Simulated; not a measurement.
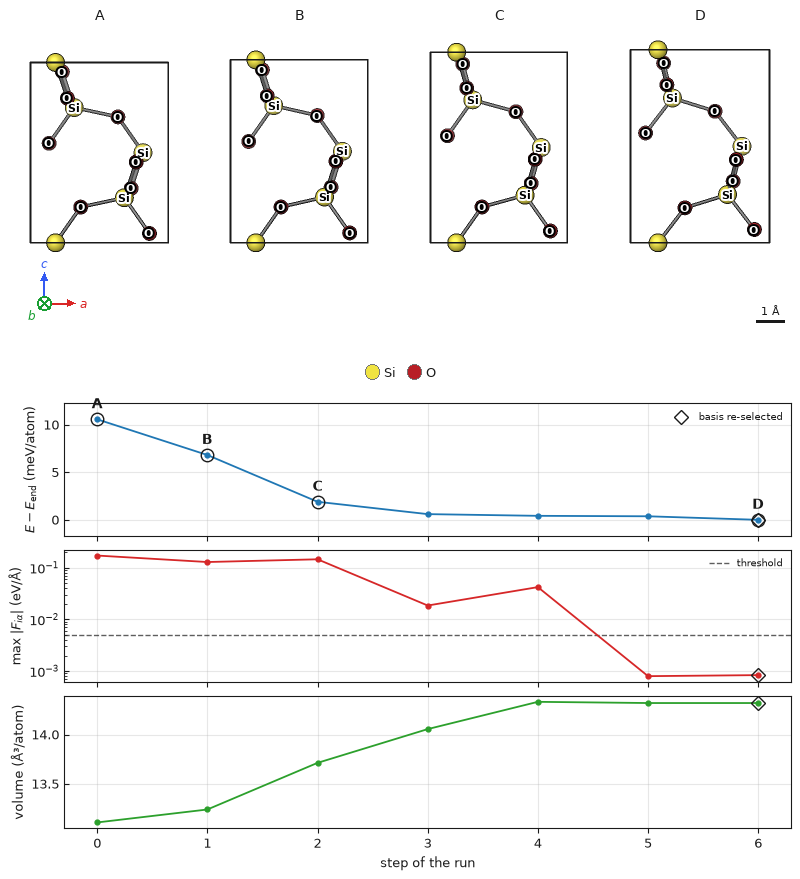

Frames of a relaxation of solid SiO$_{2}$ (set up in P4_32_12), marked on the history of the run. Style: ball-and-stick. Shown: the cell of the calculation, along the b axis.

Method: DFT r2SCAN, scalar-relativistic, plane waves, PAW. Settings: plane-wave cutoff 500 eV; k-point mesh 6 × 6 × 4; occupations gaussian; smearing width 0.02 eV; no spin polarisation; cell and atoms relaxed; force threshold 0.005 eV/Å; at most 80 steps.

What happens along the run?

Answer. The energy falls by 10.6 meV per atom in 5 accepted moves (6 points after the start). Largest force component: 0.17 eV/Å at the start, 0.00084 eV/Å at the end. Pressure: −1.24 GPa at the start and 0.00 GPa at the end. At 1 point the geometry stayed and the basis and grid were re-selected for the new cell (energy shift of 0.4 meV per atom at most each time). The largest moves relative to the cell, 0.18 Å, are those of O atoms. By element the largest moves are O 0.18 Å, Si 0.11 Å. The volume changes by +9.2 %, with a = b 4.933 → 4.983 Å (+1.0 %), c 6.465 → 6.920 Å (+7.0 %). Near-neighbour distances that change, for instance: O–Si 1.621 → 1.612 Å. Bond angles that change, for instance: Si–O–Si 137.7° → 145.2°, O–Si–O 109.5° → 111.6°. The space group stays P4_32_12 (No. 96). Energy changes below include the shifts from bases selected anew. From step 0 to 1: O atoms move most (0.02 Å), volume +1.0 %, energy −3.8 meV per atom. From step 1 to 2: O atoms move most (0.07 Å), volume +3.6 %, energy −4.9 meV per atom. From step 2 to 6: O atoms move most (0.09 Å), volume +4.4 %, energy −1.9 meV per atom.

Cost: a run of the r2SCAN cell relaxation behind this (12 atoms in its input) needed 75 s on 2 threads of Intel Xeon 6975P-C (Granite Rapids), with a peak memory of 0.83 GiB. Command: `dft run input.yaml --threads 2 --pin off --max-ram 5120MiB --backend cpu --events-out ev --progress --plain --runs-dir out`. The host was shared, so the time is rough. The program was a development build.
